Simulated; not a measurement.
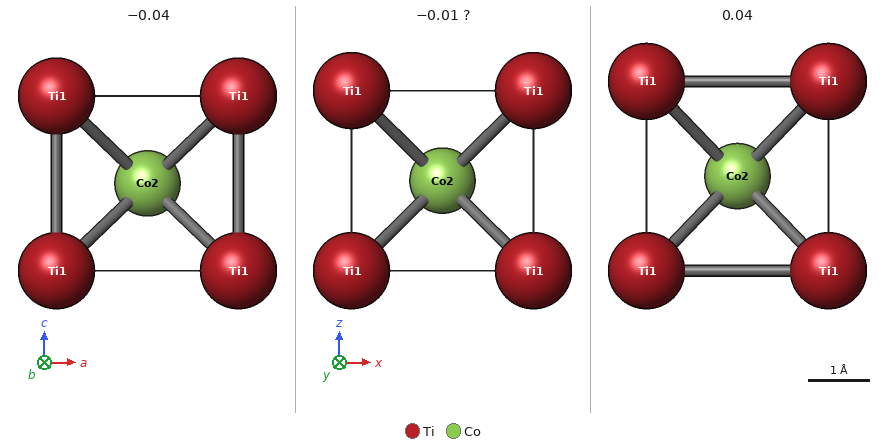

A crystal of TiCo (Pm-3m): the cell is strained along z alone, with the atoms kept at their fractional coordinates. x, y and z are the Cartesian axes of the input. The picture is a ball-and-stick view of the cell of the calculation, seen along the b axis.

Method: DFT PBEsol, scalar-relativistic, plane waves, PAW. (plane-wave cutoff 420 eV; k-point mesh 16 × 16 × 16; occupations gaussian; smearing width 0.15 eV; collinear spin). Energies (free energies at the smearing named) are counted from the cell as listed in its source, which wasn't relaxed.

```json
{"strain": "−0.040", "energy change (meV/atom)": "−10.3"}
{"strain": "−0.030", "energy change (meV/atom)": "−10.6"}
{"strain": "−0.020", "energy change (meV/atom)": "−8.9"}
{"strain": "−0.010", "energy change (meV/atom)": "?"}
{"strain": "0.000", "energy change (meV/atom)": "0.0"}
{"strain": "0.010", "energy change (meV/atom)": "7.2"}
{"strain": "0.020", "energy change (meV/atom)": "16.3"}
{"strain": "0.030", "energy change (meV/atom)": "27.1"}
{"strain": "0.035", "energy change (meV/atom)": "33.1"}
{"strain": "0.040", "energy change (meV/atom)": "39.6"}
```

> Estimate the missing energy from the other rows, and compare with the calculation.

A straight line between the two neighbours gives −4.5 meV/atom. A cubic through the four nearest rows (−0.030, −0.020, 0.000, 0.010) gives, with Lagrange weights, (−0.1667)(−10.6) + (0.6667)(−8.9) + (0.6667)(0.0) + (−0.1667)(7.2) = −5.4 meV/atom. The calculation gives −5.4 meV/atom, so the cubic is right to the digits shown and the straight line 0.9 meV/atom too high, as the curve bends upwards here.

The whole profile:

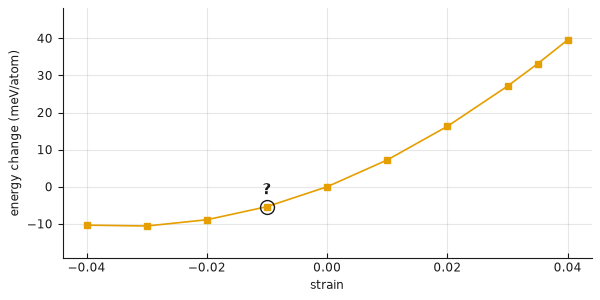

Cost: 10 of the runs behind this (PBEsol single point; inputs of 2 atoms) took 9 to 24 s of wall time each (median 21 s), on one thread of Intel Xeon 6975P-C (Granite Rapids). Launch command: `dft run input.yaml --threads 1 --pin off --max-ram 2560MiB --backend cpu --events-out ev --progress --plain --runs-dir out`. The hosts were shared with other jobs. The program was a development build.
